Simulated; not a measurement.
**PtTe: a failed or faulty run and its cure**

System: PtTe (4 atoms in the cell, total charge +0.5).
Method of run 1: DFT, PBEsol, plane waves, PAW, PAW set soft_1, no spin polarisation.

The structure derives from an entry of the Crystallography Open Database. Some settings of this run were made unusual or wrong on purpose. Text and figures count atoms from 1; the logs count them from 0 in places.

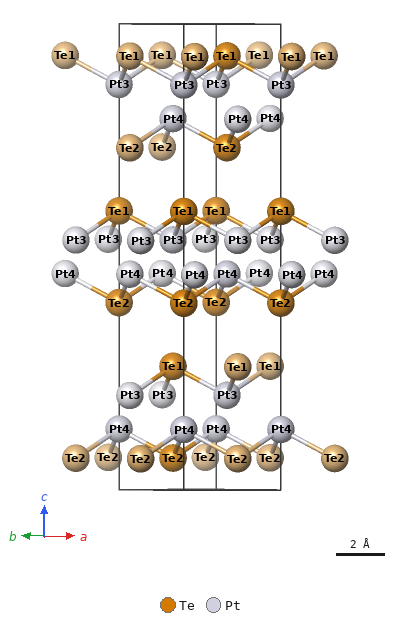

**Figure 1.** The structure as given in the input (ball-and-stick view of the cell 3 times as large as that of the calculation, set on its symmetry axes, seen at an oblique angle; neighbours outside the cell are drawn fainter; atoms are numbered from 1 in the order of the input). An atom can appear more than once, as a periodic image.

### The input, run 1
```yaml
crystal:
  lattice:
    - [2.0745850641, 1.1977622452, 6.5159950748]
    - [-2.0745850641, 1.1977622452, 6.5159950748]
    - [0.0, -2.3955244904, 6.5159950749]
  atoms:
    - { symbol: Te, position: [0.5984717212, 0.5984717212, 0.5984717212] }
    - { symbol: Te, position: [0.4015282788, 0.4015282788, 0.4015282788] }
    - { symbol: Pt, position: [0.869823868, 0.869823868, 0.869823868] }
    - { symbol: Pt, position: [0.130176132, 0.130176132, 0.130176132] }
basis:
  ecutwfc: 420
kpoints:
  mp_grid: { grid: [15, 15, 15] }
hamiltonian:
  xc: pbesol
  pseudopotentials: { kind: paw, paw: { folder: soft_1 } }
scf:
  occupations: { method: gaussian, width: 0.15 }
  max_iter: 100
output:
  forces: true
  eigenvalues: true
  stress: true
total_charge: 0.5
```

Launched with:
```bash
dft run input.yaml --threads 2 --pin off --max-ram 4096MiB --backend cpu --events-out ev --progress --plain --runs-dir out
```

Hardware: 2 threads of Arm Neoverse N1, 98 GiB of memory available, shared host.

### Output, shortened to warnings, some set-up lines, iterations and results (run 1)
```
Warning: [file] the record states the generating functional pbe (its physics header spells it `PBE`), which answers neither for hamiltonian.xc's functional nor for the pbesol family's — results may be inconsistent (PPs are generated against a specific XC)
Warning: [file] the record states the generating functional pbe (its physics header spells it `PBE`), which answers neither for hamiltonian.xc's functional nor for the pbesol family's — results may be inconsistent (PPs are generated against a specific XC)
Basis set: ecut = 420 eV, 1887 PW (Γ), FFT grids on a1−a3, a2−a3, a3, exchange–correlation on 60×60×96 points (8 copies of the dense FFT grid, shifted against one another)
Symmetry: 12 space group operations
k-points: 344 of 3375
Initial density: superposition of atomic densities (chi_scale 0.1, normalization cell, long waves kept (reshape's long-wave potential 0.05 eV rms))
[...]
SCF iter   1: F=—  HF=-38582.016305 eV  |F-HF|=—  |Δ(HF+E_count)|=         —  Δρ=5.41e-2  dr2=2.51e0  ethr=3.10e-3  ⟨swp⟩=8.1  Hψ=59786  notcnv=0
SCF iter   2: F=—  HF=-38581.680428 eV  |F-HF|=—  |Δ(HF+E_count)|=   3.36e-1  Δρ=3.03e-2  dr2=9.64e-1  ethr=3.10e-3  ⟨swp⟩=3.0  Hψ=30447  notcnv=0  defer=713
SCF iter   3: F=—  HF=-38581.463104 eV  |F-HF|=—  |Δ(HF+E_count)|=   2.17e-1  Δρ=5.07e-3  dr2=2.95e-2  ethr=1.43e-3  ⟨swp⟩=2.2  Hψ=23098  notcnv=0  defer=713
SCF iter   4: F=—  HF=-38581.455477 eV  |F-HF|=—  |Δ(HF+E_count)|=   7.63e-3  Δρ=9.69e-4  dr2=1.06e-3  ethr=4.37e-5  ⟨swp⟩=2.9  Hψ=27525  notcnv=0  defer=697
SCF iter   5: F=—  HF=-38581.455356 eV  |F-HF|=—  |Δ(HF+E_count)|=   1.21e-4  Δρ=2.57e-4  dr2=8.31e-5  ethr=1.58e-6  ⟨swp⟩=2.1  Hψ=22671  notcnv=0  defer=697
SCF iter   6: F=—  HF=-38581.455371 eV  |F-HF|=—  |Δ(HF+E_count)|=   1.56e-5  Δρ=7.56e-5  dr2=4.53e-6  ethr=1.23e-7  ⟨swp⟩=2.0  Hψ=18250  notcnv=0  defer=697
SCF iter   7: F=—  HF=-38581.455373 eV  |F-HF|=—  |Δ(HF+E_count)|=   1.76e-6  Δρ=1.86e-5  dr2=3.45e-7  ethr=6.71e-9  ⟨swp⟩=2.0  Hψ=22254  notcnv=0  defer=697
SCF iter   8: F=-38581.455373 eV  HF=-38581.455373 eV  |F-HF|=1.81e-8  |Δ(HF+E_count)|=   9.53e-8  Δρ=5.04e-6  dr2=3.23e-8  ethr=1.48e-10  ⟨swp⟩=11.1  Hψ=66412  notcnv=0
SCF 1 converged in 8 iterations: F = -38581.455373 eV  dr2 = 3.23e-8
SCF converged after 8 iterations
Free energy (F): -38581.455373 eV
Harris-Foulkes:  -38581.455373 eV  (|F-HF|=1.81e-8)
Internal energy: -38581.429832 eV  (E = F + TS)
E sigma→0 (E₀):  -38581.442603 eV
Entropy (-TS):   -0.025541 eV (-6.385 meV/atom)
Fermi energy:    12.741074 eV
--- Per-component energies (eV) ---
  E_band       = -1024.198801
  E_kinetic    = 1525.706621
  E_local      = -7757.966905  (includes V_loc(G=0)·N_el)
  E_nonlocal   = 545.202488
  E_hartree    = 3412.392302
  E_xc         = -698.150239
  E_vxc        = -736.496188  (∫ρ·V_xc dr)
  E_paw        = -27874.445320  (= ΣΔE_a)
  E_vpaw       = -1425.423869  (= ΣTr[D̂ρ^β])
  E_aug_tail   = 0.002410  (compensation charges beyond the density's cutoff)
  E_ewald      = -7735.494874
  E_core_change = 1.323685  (= ΣΔE_core)
  E_smearing   = -0.025541  (= −TS)
  E_closure    = -0.000000  (closes the sum)
  E_deformation_potential = 9.198885  (in the stress; not in F)
  Σ components = -38581.455373   (vs F -38581.455373, Δ=0.00e0)
--- Forces (eV/Å), atoms counted from 1 ---
  atom   1  Te     0.00000000    -0.00000000    -0.86925614
  atom   2  Te    -0.00000000     0.00000000     0.86925614
  atom   3  Pt     0.00000000    -0.00000000    -0.02021601
  atom   4  Pt     0.00000000     0.00000000     0.02021601
  max |Σ_I F_I| component: 1.14e-16 eV/Å
--- Stress (GPa, compression-positive) ---
      -12.413326       0.000000      -0.000000
        0.000000     -12.413326       0.000000
        0.000000       0.000000      -6.035934
  P = ⅓ Tr σ = -10.2875 GPa (-102.875 kbar)
```

**Diagnose this run and give a change of the input that cures it.**

The input was spoiled on purpose: a charge that the system can't hold (`total_charge`). So large a charge makes the cell unphysical, and its energy depends on the uniform background. The program still converged; that alone doesn't make its numbers results for the intended system. Warnings of the run: the PAW datasets were made with another functional. The cell is charged and computed with a neutralising background, so its energy and pressure depend on the cell and aren't those of a real crystal.

A run of the same system that converges differs from this input as follows (lines with − go, lines with + come):
```diff
-  max_iter: 100
-total_charge: 0.5
```

### Output, shortened to warnings, some set-up lines, iterations and results (run 2)
```
Warning: [file] the record states the generating functional pbe (its physics header spells it `PBE`), which answers neither for hamiltonian.xc's functional nor for the pbesol family's — results may be inconsistent (PPs are generated against a specific XC)
Warning: [file] the record states the generating functional pbe (its physics header spells it `PBE`), which answers neither for hamiltonian.xc's functional nor for the pbesol family's — results may be inconsistent (PPs are generated against a specific XC)
Basis set: ecut = 420 eV, 1887 PW (Γ), FFT grids on a1−a3, a2−a3, a3, exchange–correlation on 60×60×96 points (8 copies of the dense FFT grid, shifted against one another)
Symmetry: 12 space group operations
k-points: 344 of 3375
Initial density: superposition of atomic densities (chi_scale 0.1, normalization cell, long waves kept (reshape's long-wave potential 0.05 eV rms))
[...]
SCF iter   1: F=—  HF=-38576.501014 eV  |F-HF|=—  |Δ(HF+E_count)|=         —  Δρ=7.74e-2  dr2=8.10e0  ethr=3.10e-3  ⟨swp⟩=8.0  Hψ=59825  notcnv=0
SCF iter   2: F=—  HF=-38575.692877 eV  |F-HF|=—  |Δ(HF+E_count)|=   8.08e-1  Δρ=5.13e-2  dr2=2.49e0  ethr=3.10e-3  ⟨swp⟩=3.0  Hψ=31779  notcnv=0  defer=652
SCF iter   3: F=—  HF=-38575.043305 eV  |F-HF|=—  |Δ(HF+E_count)|=   6.50e-1  Δρ=6.81e-3  dr2=5.15e-2  ethr=3.10e-3  ⟨swp⟩=2.1  Hψ=29241  notcnv=0  defer=634
SCF iter   4: F=—  HF=-38575.029939 eV  |F-HF|=—  |Δ(HF+E_count)|=   1.34e-2  Δρ=1.42e-3  dr2=2.95e-3  ethr=7.57e-5  ⟨swp⟩=2.2  Hψ=24746  notcnv=0  defer=634
SCF iter   5: F=—  HF=-38575.029366 eV  |F-HF|=—  |Δ(HF+E_count)|=   5.73e-4  Δρ=3.66e-4  dr2=7.99e-5  ethr=4.34e-6  ⟨swp⟩=3.0  Hψ=25558  notcnv=0  defer=634
SCF iter   6: F=—  HF=-38575.029417 eV  |F-HF|=—  |Δ(HF+E_count)|=   5.04e-5  Δρ=7.84e-5  dr2=4.65e-6  ethr=1.18e-7  ⟨swp⟩=2.0  Hψ=19553  notcnv=0  defer=634
SCF iter   7: F=—  HF=-38575.029418 eV  |F-HF|=—  |Δ(HF+E_count)|=   9.93e-7  Δρ=1.90e-5  dr2=2.87e-7  ethr=6.84e-9  ⟨swp⟩=2.0  Hψ=22414  notcnv=0  defer=634
SCF iter   8: F=-38575.029418 eV  HF=-38575.029418 eV  |F-HF|=2.55e-9  |Δ(HF+E_count)|=   9.71e-8  Δρ=4.10e-6  dr2=1.57e-8  ethr=1.47e-10  ⟨swp⟩=12.0  Hψ=64317  notcnv=0
SCF 1 converged in 8 iterations: F = -38575.029418 eV  dr2 = 1.57e-8
SCF converged after 8 iterations
Free energy (F): -38575.029418 eV
Harris-Foulkes:  -38575.029418 eV  (|F-HF|=2.55e-9)
Internal energy: -38575.005492 eV  (E = F + TS)
E sigma→0 (E₀):  -38575.017455 eV
Entropy (-TS):   -0.023925 eV (-5.981 meV/atom)
Fermi energy:    12.965515 eV
--- Per-component energies (eV) ---
  E_band       = -1014.158931
  E_kinetic    = 1534.847878
  E_local      = -7762.310121  (includes V_loc(G=0)·N_el)
  E_nonlocal   = 548.079357
  E_hartree    = 3418.740757
  E_xc         = -703.514293
  E_vxc        = -743.509938  (∫ρ·V_xc dr)
  E_paw        = -27876.680294  (= ΣΔE_a)
  E_vpaw       = -1428.749689  (= ΣTr[D̂ρ^β])
  E_aug_tail   = 0.002413  (compensation charges beyond the density's cutoff)
  E_ewald      = -7735.494874
  E_core_change = 1.323685  (= ΣΔE_core)
  E_smearing   = -0.023925  (= −TS)
  E_closure    = -0.000000  (closes the sum)
  Σ components = -38575.029418   (vs F -38575.029418, Δ=0.00e0)
--- Forces (eV/Å), atoms counted from 1 ---
  atom   1  Te    -0.00000000    -0.00000000    -0.74646525
  atom   2  Te    -0.00000000     0.00000000     0.74646525
  atom   3  Pt     0.00000000    -0.00000000    -0.01252301
  atom   4  Pt     0.00000000     0.00000000     0.01252301
  max |Σ_I F_I| component: 2.22e-16 eV/Å
--- Stress (GPa, compression-positive) ---
      -11.462946      -0.000000       0.000000
        0.000000     -11.462946       0.000000
       -0.000000       0.000000      -5.470062
  P = ⅓ Tr σ = -9.4653 GPa (-94.653 kbar)
```

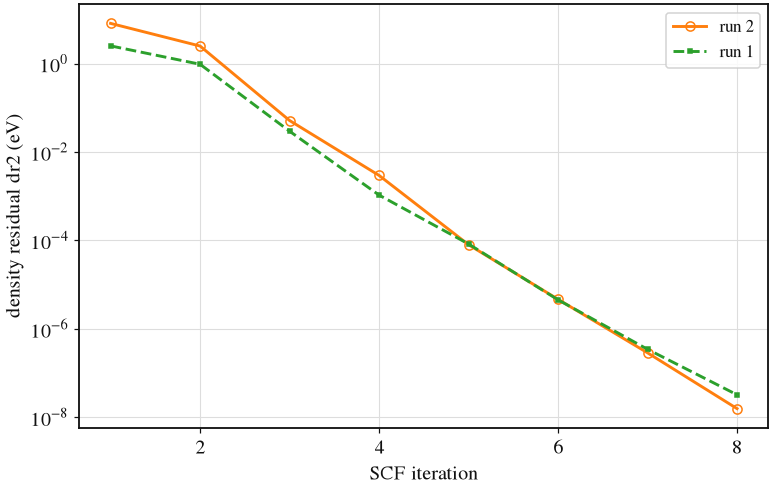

**Figure 2.** Convergence of the two runs: density residual dr2 against the SCF iteration. Run 2 takes 8 iterations in all, and run 1 takes 8.

### The two runs side by side

| quantity | run 1 | run 2 |
| --- | --- | --- |
| outcome | converged | converged |
| free energy per atom (eV) | −9645.3638 | −9643.7574 |
| energy per atom, smearing taken to zero (eV) | −9645.3607 | −9643.7544 |
| gap on the mesh (eV) | 0.00 | 0.00 |
| pressure (GPa) | −10.29 | −9.47 |
| largest force (eV/Å) | 0.869 | 0.746 |
| SCF iterations | 8 | 8 |
| irreducible k-points | 344 | 344 |
| plane waves at Γ | 1887 | 1887 |
| wall time (shared host) | 66 s | 68 s |

The total energies belong to different systems, so their difference says nothing on which is more stable or more accurate. The pressure goes from −10.29 to −9.47 GPa. The largest force goes from 0.869 to 0.746 eV/Å. A charged cell is computed with a uniform neutralising background, so its energy and pressure depend on the cell and aren't those of a real crystal. The number of SCF iterations is the same.

Notes on run 2: Warnings of the run: the PAW datasets were made with another functional. Spin–orbit coupling is left out, which matters for Pt.
